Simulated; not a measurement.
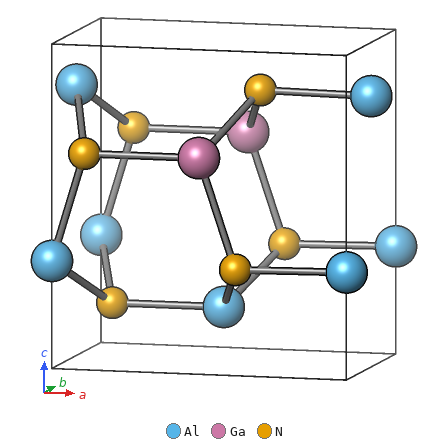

System: Al₃GaN₄, space group Pm (No. 6). The picture shows the conventional cell.

Input of the run:
```
crystal:
  lattice:
    - [5.0435406786, 0.0, 2.22771e-05]
    - [0.0, 3.1303116401, 0.0]
    - [-0.003335944, 0.0, 5.4180897072]
  atoms:
    - { symbol: Al, position: [0.5002746593, 0.5, 0.1673499079] }
    - { symbol: Al, position: [0.0009213867, 0.5, 0.8348141576] }
    - { symbol: Al, position: [0.00109482, 0.0, 0.3316728959] }
    - { symbol: Ga, position: [0.4993998045, 0.0, 0.666203387] }
    - { symbol: "N", position: [0.1111632831, 0.0, 0.666321392] }
    - { symbol: "N", position: [0.1224511817, 0.5, 0.1671533993] }
    - { symbol: "N", position: [0.6251031585, 0.5, 0.8401896239] }
    - { symbol: "N", position: [0.6231907064, 0.0, 0.3262962363] }
basis:
  ecutwfc: 420
kpoints:
  mp_grid: { grid: [6, 8, 4] }
hamiltonian:
  xc: pbesol
scf:
  occupations: { method: fixed }
output:
  eigenvalues: true
phonons:
  method: dfpt
  dielectric: true
  rigid_motions: translations
  eigenvectors: true
```

Command:
```bash
dft run input.yaml --threads 4 --pin off --max-ram 12288MiB --backend cpu --events-out ev --progress --plain --runs-dir out
```

Computed with an electronic-structure code: optical phonons of an insulator on the approach to the zone centre along x, y and z with the field of polar modes, imaginary frequencies are negative; plane waves with PAW datasets. Level: PBEsol, no spin polarisation.

wave cutoff 420 eV; k mesh 6×8×4; occupations fixed; pressure 0 GPa.

What does the calculation give for the polar optical modes, transverse and longitudinal, for each direction of approach to the zone centre?

Along x the polar lines lie at 577.3, 599.0, 623.5, 639.4, 645.7, 651.7, 665.8, 666.7, 721.2, 839.8 cm⁻¹; along y the polar lines lie at 487.1, 590.5, 599.6, 629.9, 646.0, 666.6, 724.7, 852.8 cm⁻¹; along z the polar lines lie at 577.3, 590.5, 607.8, 630.7, 639.4, 651.7, 666.7, 856.2 cm⁻¹ (lines above 2 % of the strongest).

```tsv
at	frequency (cm⁻¹)	dipole strength ((D/Å)²/amu)
x	171.1	0.027
x	196.9	0.023
x	221.2	0
x	245.2	0.056
x	306.8	0.096
x	351.0	0.157
x	414.8	0.956
x	488.7	0.223
x	512.0	0.142
x	577.3	13.7
x	599.0	10.7
x	623.5	3.34
x	639.4	22.7
x	645.7	35.4
x	651.7	2.7
x	665.8	9.72
x	666.7	21.8
x	702.9	0.122
x	708.1	0.798
x	721.2	1.65
x	839.8	67.3
y	171.3	0.008
y	196.9	0.023
y	221.2	0
y	244.0	0.253
y	307.2	0.023
y	350.1	0.421
y	414.6	1.03
y	487.1	1.35
y	510.9	1.09
y	590.5	51
y	591.3	0.607
y	599.6	14.8
y	629.9	11.2
y	646.0	37.6
y	649.2	0.086
y	655.8	0.148
y	666.6	8.94
y	703.0	0.179
y	708.8	0.672
y	724.7	2.08
y	852.8	60.2
z	171.1	0.027
z	197.1	0.006
z	221.2	0
z	244.0	0.249
z	306.8	0.096
z	350.4	0.347
z	417.1	0.247
z	487.4	1.26
z	511.1	0.971
z	577.3	13.7
z	590.5	51.8
z	607.8	4.04
z	630.7	7.99
z	639.4	22.7
z	651.7	2.7
z	662.9	1.18
z	666.7	21.8
z	702.8	0.038
```
(the first 60 of 63 rows)

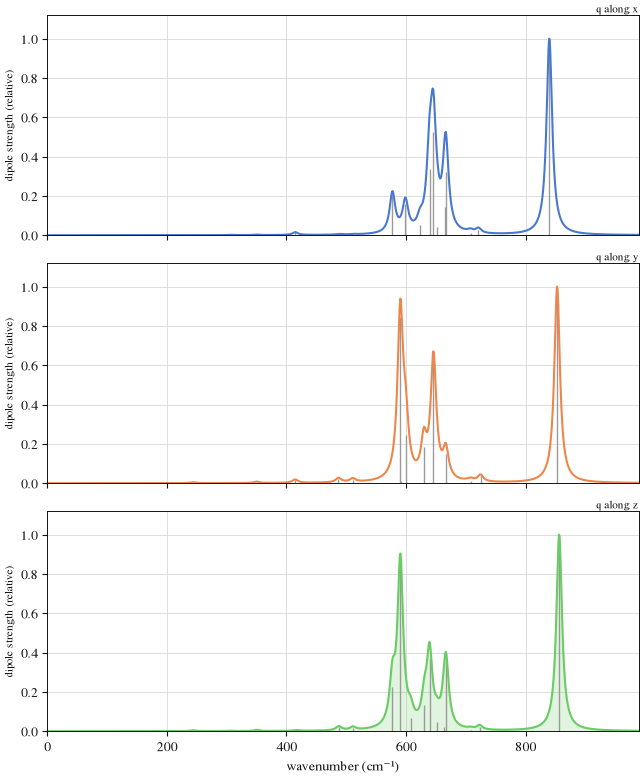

Lines are broadened by Lorentzians of 11 cm⁻¹ full width; each panel is scaled to its strongest line.

Limits of the calculation: response not fully shown to be converged on the k mesh.

Cost: the PBEsol phonon run behind this needed 2.7 min of wall time on 4 threads of AMD EPYC 7R43 (Zen 3), with a peak memory of 1.4 GiB. The host was shared, so the time is rough. The program was a development build.
